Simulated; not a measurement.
SnO: single-point calculation

The run: single-point calculation of SnO (slab, 8 atoms in the cell). Method and program: DFT PBE+D3(BJ), scalar-relativistic, plane waves, PAW, PAW set soft_1, no spin polarisation.

The structure derives from a Materials Project entry. Figures and captions count atoms from 1; the log counts them from 0 in places.

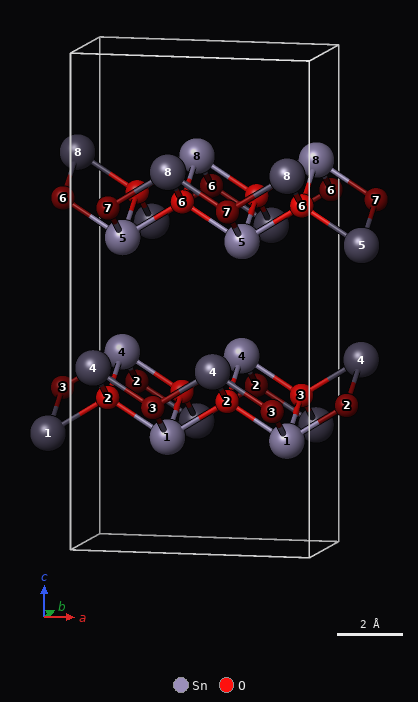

*The structure (ball-and-stick view of the 2 × 1 repeat of the cell, with the vacuum cut short, seen slightly off an axis; neighbours outside the cell are drawn fainter; atoms are numbered from 1 in the order of the input). An atom can appear more than once, as a periodic image.*

Near neighbours in the periodic cell (some may lie outside the picture): Sn has 4 O at 2.25 Å; O has 4 Sn at 2.25 Å.

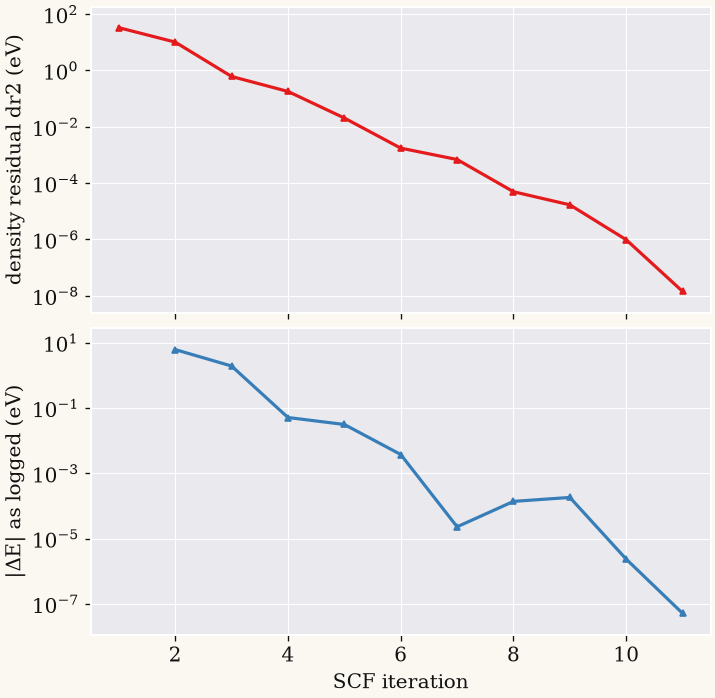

*Convergence of the self-consistent field: density residual dr2 and size of the energy change against the SCF iteration.*

The residual falls at every step.

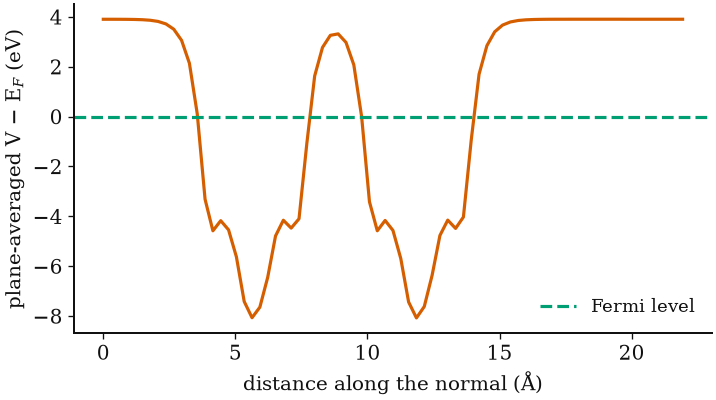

*Plane average of the electrostatic potential energy of an electron across the cell, from the Fermi level.*

The vacuum level lies 3.91 eV above the Fermi level.

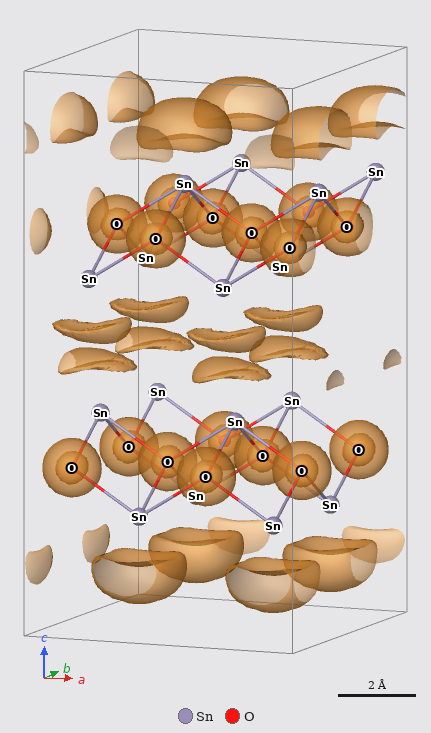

*Isosurface of the electron localisation function at 0.75 (orange), seen slightly off an axis. Core shells and regions of very low density are left out. Sticks mark near contacts.*

Along the contacts the grid gives the following. Sn–O (2.25 Å): the ELF is about 0.20 at the midpoint. The fields are those of the smooth PAW valence density.

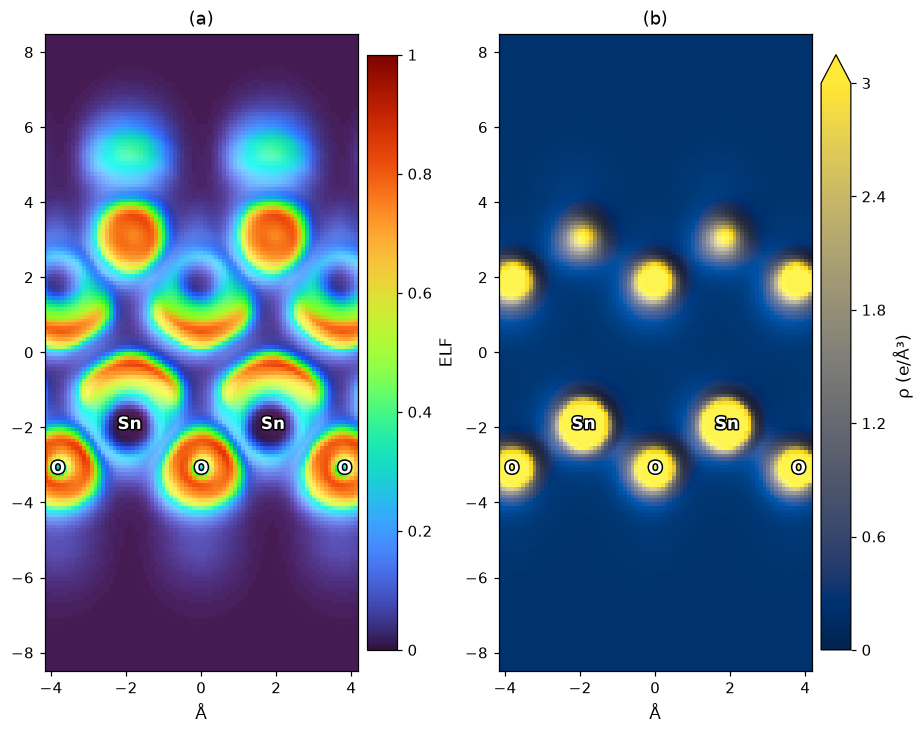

*(a) ELF; (b) valence electron density on the (100) plane of the calculation cell, a cut from vacuum to vacuum.*

The section cuts through O and Sn sites. Sn–O (2.25 Å): ρ at the midpoint is about 0.44 e/Å³; the ELF is about 0.20 at the midpoint. The density dies away to nearly zero in the vacuum.

The input and output of the run follow.

**The input**
```yaml
crystal:
  lattice:
    - [3.8201630995, 0.0, 0.0]
    - [0.0, 3.8201630995, 0.0]
    - [0.0, 0.0, 22.2260821294]
  atoms:
    - { symbol: Sn, position: [0.75, 0.25, 0.2024648327] }
    - { symbol: O, position: [0.25, 0.25, 0.2556240231] }
    - { symbol: O, position: [0.75, 0.75, 0.2556240231] }
    - { symbol: Sn, position: [0.25, 0.75, 0.3087832136] }
    - { symbol: Sn, position: [0.375, 1.25, 0.482003126] }
    - { symbol: O, position: [-0.125, 1.25, 0.5351623164] }
    - { symbol: O, position: [0.375, 1.75, 0.5351623164] }
    - { symbol: Sn, position: [-0.125, 1.75, 0.5883215068] }
basis:
  ecutwfc: 420
kpoints:
  mp_grid: { grid: [7, 7, 1] }
hamiltonian:
  xc: pbe
  pseudopotentials: { kind: paw, paw: { folder: soft_1 } }
  dispersion: d3bj
scf:
  occupations: { method: gaussian, width: 0.05 }
output:
  forces: true
  eigenvalues: true
  write_density: true
  write_potential: true
  elf: true
  volumetric_format: npy
efield:
  axis: 3
  dipole_correction: true
  ramp_width: 0.04
```

Command:
```bash
dft run input.yaml --threads 2 --pin off --max-ram 6144MiB --backend cpu --events-out ev --progress --plain --runs-dir out
```

**Log**
```
Engine: dft, aarch64-unknown-linux-gnu
Pseudopotentials: kind: paw
Pseudopotential: Sn, paw, valence charge 14, recommended cutoff 420 eV (normal), [file]
Pseudopotential: O, paw, valence charge 6, recommended cutoff 420 eV (normal), [file]
Functional definition: PBE
  parameter kappa = 0.804
  parameter beta = 0.06672455060314922
  exchange = pbe_x(kappa = kappa, mu = beta*pi^2/3)
  correlation = pbe_c(beta = beta)
Crystal: 8 atoms, lattice volume = 324.360 Å³
Basis set: ecut = 420 eV, 6355 PW (Γ), exchange–correlation on 54×54×300 points (8 copies of the dense FFT grid, shifted against one another)
Bands: 48, of which v1, the nominal top of the filled ones, is band 40 counted from 1 (39 counted from 0)
Symmetry: 2 space group operations
k-points: 16 of 49 (time reversal used)
Non-local potential: Sn, projectors of the file, l = 0: 2, l = 1: 2, l = 2: 2, l = 3: 1
Non-local potential: O, projectors of the file, l = 0: 2, l = 1: 2, l = 2: 1
PAW form: soft (Blöchl's): semilocal exchange-correlation on the pseudo side does not see the compensation charge
PAW one-centre angular grid: Sn, 590 points (default); XC on 64 Gauss nodes
PAW one-centre angular grid: O, 110 points (default); XC on 64 Gauss nodes
Initial density: superposition of atomic densities (neutral atoms: chi_scale 0, normalization atom)
Initial wavefunctions: pseudopotential atomic-orbital guess
Functional: x = pbe(κ = 0.804, μ = 0.2195149727645171), c = pbe(β = 0.06672455060314922)
SCF iter   1: F=—  HF=-26376.237885 eV  |F-HF|=—  |Δ(HF+E_count)|=         —  Δρ=9.25e-2  dr2=3.29e1  ethr=3.10e-3  p=0.000 e·Å  D=2.56e-7 V/Å  ΔV_dip=-0.00 eV  dr2_dipole=4.62e-9  V_vac-E_F(+/−)=5.80/5.80 eV  ⟨swp⟩=7.0  Hψ=2987  notcnv=0
efield: sawtooth ramp at fractional position 0.8754 (placed from the atoms, in the widest stretch of the axis that holds none; the zero of the levels goes with the place), width 0.0400; the density the first Hamiltonian is built on has a dipole p = 0.000 e·Å; the dipole correction subtracts the counter field D = 2.56e-7 V/Å, which shifts the + side's vacuum level by -0.00 eV against the − side's; the planar-averaged density in the ramp window peaks in size at 2.8e-6 e/Å³
preconditioner: auto → Resta (q_TF=auto, 2.161 Å⁻¹)  ε∞=2.0  [insulator: Δε(μ)=3.129 eV  Ē_g=18.175 eV  σ=0.050 eV  W_gap=1.00  n_scr=50 (ndim 8)  ℏωp=18.4 eV  f_vac=0.458  D(μ)=0.00/eV (n_scr^D=0)  ε∞_Penn≈2.0  vacuum switching on, ρ_ref=2.4e-2 e/Å³]
SCF iter   2: F=—  HF=-26370.149246 eV  |F-HF|=—  |Δ(HF+E_count)|=    6.09e0  Δρ=6.50e-2  dr2=1.01e1  ethr=3.10e-3  p=-0.000 e·Å  D=-3.25e-5 V/Å  ΔV_dip=0.00 eV  dr2_dipole=2.61e-8  V_vac-E_F(+/−)=3.10/3.10 eV  ⟨swp⟩=4.5  Hψ=1869  notcnv=0  defer=49
SCF iter   3: F=—  HF=-26368.238309 eV  |F-HF|=—  |Δ(HF+E_count)|=    1.91e0  Δρ=1.42e-2  dr2=6.08e-1  ethr=3.10e-3  p=0.000 e·Å  D=3.89e-7 V/Å  ΔV_dip=-0.00 eV  dr2_dipole=5.42e-11  V_vac-E_F(+/−)=4.21/4.21 eV  ⟨swp⟩=3.1  Hψ=1368  notcnv=0  defer=52
SCF iter   4: F=—  HF=-26368.187467 eV  |F-HF|=—  |Δ(HF+E_count)|=   5.08e-2  Δρ=5.54e-3  dr2=1.79e-1  ethr=7.61e-4  p=0.000 e·Å  D=6.25e-6 V/Å  ΔV_dip=-0.00 eV  dr2_dipole=2.35e-11  V_vac-E_F(+/−)=3.55/3.55 eV  ⟨swp⟩=2.9  Hψ=1158  notcnv=0  defer=54
SCF iter   5: F=—  HF=-26368.156385 eV  |F-HF|=—  |Δ(HF+E_count)|=   3.11e-2  Δρ=1.94e-3  dr2=2.04e-2  ethr=2.23e-4  p=0.000 e·Å  D=8.68e-7 V/Å  ΔV_dip=-0.00 eV  dr2_dipole=1.73e-9  V_vac-E_F(+/−)=3.86/3.86 eV  ⟨swp⟩=2.9  Hψ=1018  notcnv=0  defer=54
SCF iter   6: F=—  HF=-26368.152634 eV  |F-HF|=—  |Δ(HF+E_count)|=   3.75e-3  Δρ=4.16e-4  dr2=1.74e-3  ethr=2.55e-5  p=0.000 e·Å  D=1.45e-5 V/Å  ΔV_dip=-0.00 eV  dr2_dipole=8.33e-9  V_vac-E_F(+/−)=3.86/3.86 eV  ⟨swp⟩=2.2  Hψ=1005  notcnv=0  defer=54
SCF iter   7: F=—  HF=-26368.152657 eV  |F-HF|=—  |Δ(HF+E_count)|=   2.30e-5  Δρ=3.68e-4  dr2=6.87e-4  ethr=2.18e-6  p=-0.000 e·Å  D=-1.99e-5 V/Å  ΔV_dip=0.00 eV  dr2_dipole=1.56e-8  V_vac-E_F(+/−)=3.92/3.92 eV  ⟨swp⟩=3.0  Hψ=1399  notcnv=0  defer=54
SCF iter   8: F=—  HF=-26368.152520 eV  |F-HF|=—  |Δ(HF+E_count)|=   1.38e-4  Δρ=1.30e-4  dr2=4.93e-5  ethr=8.58e-7  p=0.000 e·Å  D=3.23e-5 V/Å  ΔV_dip=-0.00 eV  dr2_dipole=3.40e-8  V_vac-E_F(+/−)=3.91/3.91 eV  ⟨swp⟩=2.0  Hψ=949  notcnv=0  defer=54
SCF iter   9: F=—  HF=-26368.152337 eV  |F-HF|=—  |Δ(HF+E_count)|=   1.82e-4  Δρ=6.05e-5  dr2=1.69e-5  ethr=6.16e-8  p=0.000 e·Å  D=4.66e-7 V/Å  ΔV_dip=-0.00 eV  dr2_dipole=5.96e-12  V_vac-E_F(+/−)=3.90/3.90 eV  ⟨swp⟩=2.2  Hψ=1082  notcnv=0  defer=54
SCF iter  10: F=—  HF=-26368.152335 eV  |F-HF|=—  |Δ(HF+E_count)|=   2.35e-6  Δρ=1.48e-5  dr2=9.73e-7  ethr=2.12e-8  p=-0.000 e·Å  D=-2.84e-6 V/Å  ΔV_dip=0.00 eV  dr2_dipole=2.36e-10  V_vac-E_F(+/−)=3.91/3.91 eV  ⟨swp⟩=2.0  Hψ=951  notcnv=0  defer=54
SCF iter  11: F=-26368.152335 eV  HF=-26368.152335 eV  |F-HF|=6.93e-9  |Δ(HF+E_count)|=   5.15e-8  Δρ=1.98e-6  dr2=1.42e-8  ethr=1.25e-10  p=0.000 e·Å  D=6.01e-6 V/Å  ΔV_dip=-0.00 eV  dr2_dipole=1.01e-9  V_vac-E_F(+/−)=3.91/3.91 eV  ⟨swp⟩=19.4  Hψ=7569  notcnv=0
SCF 1 converged in 11 iterations: F = -26368.152335 eV  dr2 = 1.42e-8
  greatest PAW one-centre occupation: 0.993 electrons in one spin orbital (limit 2), on the Sn atom at site 3 (counted from 0), in its partial waves of l = 2
WARN: The output density's exchange-correlation potential varies sharply where the density is thin. Do not read a vacuum level from v_tot or v_xc, or from such a field of the output density. On a cell that repeats whose density bears no net charge and no dipole along the vacuum's axis use v_es (v_loc + v_h of the components); under efield.dipole_correction with no amplitude use v_es + v_field, which holds any external_charges[].barrier, or the levels of the report's work_function block, which leave it out; under a non-zero efield.amplitude the vacuum is tilted and has no level; on a cell that repeats and bears such a dipole with no correction it is tilted too, and efield.dipole_correction with no amplitude gives each side of its ramp a level where efield: is served; in a cell that repeats whose density bears a net charge (total_charge, or a fill off its count) it is curved and has none; of a slab under crystal.periodic whose density bears no net charge use v_es, which has a level on each side, short of where the two are joined; of another it falls or rises all the way out and has none; of a slab beside external_charges read slab_vacuum_level instead, which it has where they leave it neutral. The grid or the basis barely resolves most such structure, and the values can differ between equally converged runs; as a rule a tighter scf.convergence.dr2_threshold does not remove it. Where the density itself ripples (under the LDA too) a higher basis.ecutwfc lessens it. The files hold the spikes' plane waves up to the density's cutoff. Files: v_tot_of_output_density and the like, and their columns of v_z.tsv (output.write_potential); v_xc_of_output_density and the like, and their columns of v_comp_z.tsv (output.write_potential_components). Measured: with its Gaussian average of σ = 0.25 Å subtracted twice, the exchange-correlation potential is over 0.1 eV at 10 of the grid points where the equally averaged density (valence and model cores) is under 1e-3 e/Å³, and 0.139 eV at the most among them, at an averaged density of 9.3e-8 e/Å³. The input density's (outcome.potential() and, of a run that writes arrays, v_tot and v_xc) is over 0.1 eV, so measured, at 9 points of its own thin density, 0.131 eV at the most. See output.write_potential in the manual, Limitations
SCF converged after 11 iterations
Free energy (F): -26368.152335 eV
Harris-Foulkes:  -26368.152335 eV  (|F-HF|=6.93e-9)
Internal energy: -26368.152335 eV  (E = F + TS)
E sigma→0 (E₀):  -26368.152335 eV
Fermi energy:    2.251571 eV
Dipole field:    D = -0.000028 V/Å  (p = -0.000050 e·Å, saw-weighted, corrected)
Work function:   Φ+ = 3.9063 eV   Φ− = 3.9056 eV
Levels:          The Fermi level and band energies are counted from a zero that moves with the ramp; work functions are not
--- Per-component energies (eV) ---
  E_band       = -990.808535
  E_kinetic    = 1341.871753
  E_local      = -43092.640411  (includes V_loc(G=0)·N_el)
  E_nonlocal   = 790.012605
  E_hartree    = 21058.329724
  E_xc         = -788.146839
  E_vxc        = -683.498853  (∫ρ·V_xc dr)
  E_paw        = -18126.192650  (= ΣΔE_a)
  E_vpaw       = -1463.225214  (= ΣTr[D̂ρ^β])
  E_aug_tail   = 0.004194  (compensation charges beyond the density's cutoff)
  E_efield     = 0.000000  (sawtooth field / dipole correction)
  E_vefield    = 0.000000  (∫n·V_field dr)
  E_ewald      = 12449.879370
  E_disp       = -1.270080  (pairwise vdW)
  E_smearing   = -0.000000  (= −TS)
  E_closure    = -0.000000  (closes the sum)
  Σ components = -26368.152335   (vs F -26368.152335, Δ=0.00e0)
--- Forces (eV/Å), atoms counted from 1 ---
  atom   1  Sn    -0.00385741     0.00000000     0.02173607
  atom   2  O      0.00765285     0.00000000     0.00980180
  atom   3  O     -0.02270488     0.00000000     0.01251462
  atom   4  Sn    -0.01712113     0.00000000     0.02219527
  atom   5  Sn     0.01711978     0.00000000    -0.02228350
  atom   6  O      0.02270615     0.00000000    -0.01245207
  atom   7  O     -0.00765316     0.00000000    -0.00973892
  atom   8  Sn     0.00385743     0.00000000    -0.02176399
  max |Σ_I F_I| component: 9.29e-6 eV/Å
--- Band table (eV; the first three rows and the last of 16) ---
  k-point 0: bands = ["-19.8208", "-19.8207", "-19.4617", "-19.4616", "-19.4191", "-19.4189", "-19.4185", "-19.4171", "-19.4085", "-19.4084", "-19.3762", "-19.3760", "-19.3729", "-19.3715", "-19.3439", "-19.3425", "-19.3375", "-19.3373", "-19.3368", "-19.3354", "-17.8850", "-17.8838", "-15.3860", "-15.3859", "-6.2218", "-6.0717", "-3.8857", "-3.8846", "-3.8816", "-3.8807", "-3.2367", "-2.7243", "-1.3051", "-1.3048", "-0.8983", "-0.8973", "-0.8961", "-0.8957", "0.3574", "1.0826", "3.6251", "3.9398", "3.9463", "5.0910", "5.9171", "6.1975", "6.2501", "6.3867"]
  k-point 1: bands = ["-19.8114", "-19.8113", "-19.4618", "-19.4616", "-19.4216", "-19.4211", "-19.4179", "-19.4170", "-19.4127", "-19.4126", "-19.4026", "-19.4018", "-19.3735", "-19.3734", "-19.3661", "-19.3653", "-19.3379", "-19.3374", "-19.3287", "-19.3285", "-17.7231", "-17.7219", "-15.4815", "-15.4813", "-6.1608", "-6.0300", "-3.8883", "-3.8751", "-3.7576", "-3.7549", "-3.4049", "-3.0726", "-1.5459", "-1.5127", "-1.0741", "-1.0732", "-0.9603", "-0.7715", "0.4238", "1.0983", "4.1088", "4.3433", "4.3542", "5.1603", "5.7119", "5.7403", "6.1795", "6.4319"]
  k-point 2: bands = ["-19.7854", "-19.7851", "-19.5535", "-19.5533", "-19.4271", "-19.4270", "-19.4219", "-19.4217", "-19.4172", "-19.4167", "-19.4144", "-19.4140", "-19.3663", "-19.3659", "-19.3489", "-19.3486", "-19.3405", "-19.3403", "-19.3249", "-19.3246", "-17.3124", "-17.3111", "-15.7685", "-15.7682", "-5.9641", "-5.8786", "-4.0525", "-3.9461", "-3.7307", "-3.6941", "-3.3931", "-3.3910", "-1.9404", "-1.9291", "-1.5482", "-1.5476", "-0.8997", "-0.4686", "0.5182", "0.9772", "4.2315", "4.6778", "4.7629", "4.8452", "5.3391", "5.7331", "6.3813", "6.5555"]
  k-point 15: bands = ["-19.7560", "-19.7555", "-19.7417", "-19.7412", "-19.4289", "-19.4288", "-19.4269", "-19.4267", "-19.3964", "-19.3962", "-19.3941", "-19.3940", "-19.3336", "-19.3326", "-19.3305", "-19.3297", "-19.3171", "-19.3168", "-19.3156", "-19.3153", "-16.3360", "-16.3354", "-16.2061", "-16.2057", "-6.6426", "-6.6373", "-6.5103", "-6.5046", "-3.2694", "-3.2303", "-3.0255", "-3.0153", "-0.5126", "-0.5109", "-0.2786", "-0.2785", "-0.1919", "0.0310", "0.1452", "0.2325", "3.6421", "3.8807", "3.9735", "4.1834", "5.5875", "5.8146", "5.9212", "6.1776"]
```

**Results in brief**

```json
{"quantity": "outcome", "value": "converged"}
{"quantity": "electrons treated", "value": "80"}
{"quantity": "free energy", "value": "−26368.1523 eV"}
{"quantity": "vacuum level above the Fermi level, top face", "value": "3.91 eV"}
{"quantity": "vacuum level above the Fermi level, bottom face", "value": "3.91 eV"}
{"quantity": "Fermi energy", "value": "2.252 eV"}
{"quantity": "gap on the k-point mesh", "value": "2.27 eV"}
{"quantity": "vacuum level above the Fermi level (upper face)", "value": "3.91 eV"}
{"quantity": "largest force (length of the vector)", "value": "0.028 eV/Å"}
{"quantity": "hardware", "value": "2 threads of Arm Neoverse N1, 98 GiB of memory available, shared host"}
{"quantity": "wall time", "value": "35 s (CPU time 65 s)"}
{"quantity": "peak memory", "value": "0.57 GiB"}
```

**Remarks**

The program warns: the exchange-correlation potential is rough where the density is thin.
